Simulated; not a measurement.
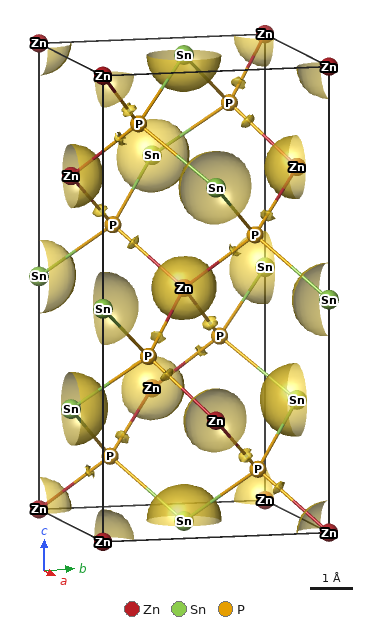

Figure 1: ZnSnP2. Isosurface of the valence charge density (pseudo) at 0.8 e/Å³ (yellow), seen slightly off an axis. Sticks mark near contacts.

Space group I-42d; a cell that goes back to a database of computed crystals (as listed there, or changed since), not necessarily the ambient phase; started from the database structure prototype, which need not be the ambient phase.

These are results of an electronic-structure code, DFT, PBE0, plane waves, PAW, not measurements.

Core electrons are frozen (PAW), and the valence fields are smoothed inside the atomic spheres.

Input file:

```
crystal:
  lattice:
    - [-2.8252090228, 2.8252090228, 5.6635693142]
    - [2.8252090228, -2.8252090228, 5.6635693142]
    - [2.8252090228, 2.8252090228, -5.6635693142]
  atoms:
    - { symbol: Zn, position: [0.75, 0.25, 0.5] }
    - { symbol: Zn, position: [0.0, 0.0, 0.0] }
    - { symbol: Sn, position: [0.25, 0.75, 0.5] }
    - { symbol: Sn, position: [0.5, 0.5, 0.0] }
    - { symbol: P, position: [0.375, 0.3532624375, 0.4782624375] }
    - { symbol: P, position: [0.6467375625, 0.125, 0.0217375625] }
    - { symbol: P, position: [0.1032624375, 0.625, 0.9782624375] }
    - { symbol: P, position: [0.875, 0.8967375625, 0.5217375625] }
kpoints:
  mp_grid: { grid: [4, 4, 4] }
  band_path:
    path:
      - [0.0, 0.0, 0.0]
      - [0.0, 0.0, 0.5]
      - [0.25, 0.25, 0.25]
      - [0.0, 0.5, 0.0]
      - [0.5, 0.5, -0.5]
      - [0.3122100768, 0.6877899232, -0.3122100768]
      - [-0.3122100768, 0.3122100768, 0.3122100768]
      - [-0.1244201537, 0.1244201537, 0.5]
      - [0.5, 0.5, -0.1244201537]
    npoints: 1
hamiltonian:
  xc: pbe0
scf:
  occupations: { method: fixed }
  n_extra_bands: 6
output:
  forces: true
  stress: true
  eigenvalues: true
  write_density: true
  write_potential: true
  elf: true
  volumetric_format: npy
```

Command:

```sh
dft run input.yaml --threads 8 --pin off --max-ram 20275MiB --backend cpu --events-out ev --progress --plain --runs-dir out
```

Below, planes, directions and counts refer to the conventional cell (a = 5.65 Å, b = 5.65 Å, c = 11.33 Å, α = 90.00°, β = 90.00°, γ = 90.00°).

### Which contacts does the surface bridge?

At this value the density breaks into separate islands; it holds about 50 % of the electrons treated as valence (semicore included). It bridges none of the near contacts. It is pinched off along the shortest Zn–P (2.38 Å) and Sn–P (2.52 Å) contacts. On the grid the lowest density along these lines, outside the cores, is 0.46 e/Å³ (Zn–P, 2.38 Å) and 0.51 e/Å³ (Sn–P, 2.52 Å).

### Metal or insulator at this level of theory?

It is gapped, with a Kohn–Sham gap of 2.3 eV at the computed k-points, an upper bound to the gap of this method.

Time and hardware: the PBE0 single point behind this (8 atoms in its input) took 3.2 min of wall time on 8 threads of Intel Xeon at 2.7 GHz, with a peak memory of 3.9 GiB. The host was shared, and the program was a development build.
